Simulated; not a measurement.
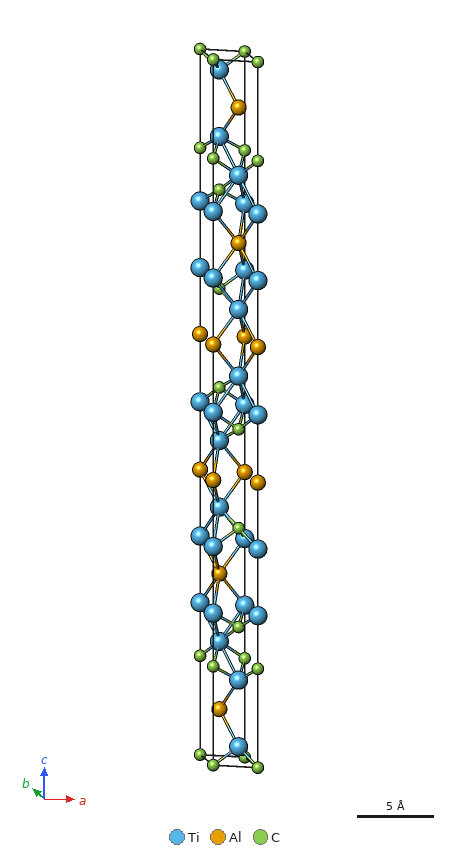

The figure gives a ball-and-stick picture of the atoms, viewed slightly off an axis. One conventional unit cell is framed, with atoms on its boundary repeated. Cell: a = 3.05 Å, b = 3.05 Å, c = 48.22 Å, α = 90.00°, β = 90.00°, γ = 120.00°.

The starting point was a structure listed in the Materials Project. Earlier steps of the study, as a rule a relaxation of our own, may have changed the cell and positions, so they can lie some per cent off the listed ones. It went into a calculation with the program.

Describe the crystal.

Composition: Ti₅Al₂C₃. The symmetry is that of R-3m (No. 166), on a rhombohedral (trigonal R) lattice. With Z = 3, the cell contains 15 Ti, 6 Al, 9 C. Counting atoms within bonding range gives coordination numbers of Ti 9 to 12 (mean 9.6), Al 6 and C 6. Some metal-metal contacts may not be counted.

Results below were computed with DFT PBEsol, scalar-relativistic, plane waves, PAW; the settings were a 420 eV plane-wave basis, k-points about 0.20 Å⁻¹ apart, Gaussian smearing of 0.1 eV, no spin polarisation.

Is it conducting or gapped at this level?

No gap: in this calculation bands cross the Fermi level.

What are the atomic charges by Bader's partition?

Ti +1.30 to +1.62 e; Al -0.66 e; C -1.93 to -1.82 e.

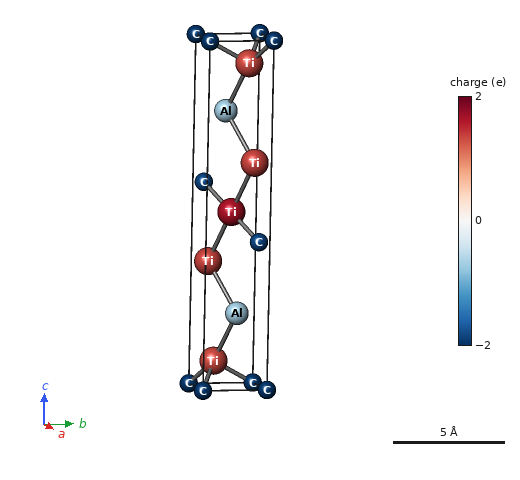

The atoms coloured by those charges. The run's cell of 10 atoms is drawn in a reduced setting, so axes and origin can differ from the first picture.

Are forces and stress small enough to call this relaxed?

Yes. All forces vanish to within 0.01 eV/Å. The pressure is 0.0 GPa, close to zero.

Time and hardware: the PBEsol single point behind this (10 atoms in its input) needed 6.3 min of wall time on 2 threads of Intel Xeon at 2.5 GHz (Skylake/Cascade Lake), with a peak memory of 2.6 GiB. The command was `dft run input.yaml --threads 2 --pin off --max-ram 5120MiB --backend cpu --events-out ev --progress --plain --runs-dir out`. The host was shared with other jobs. The program was a development build.
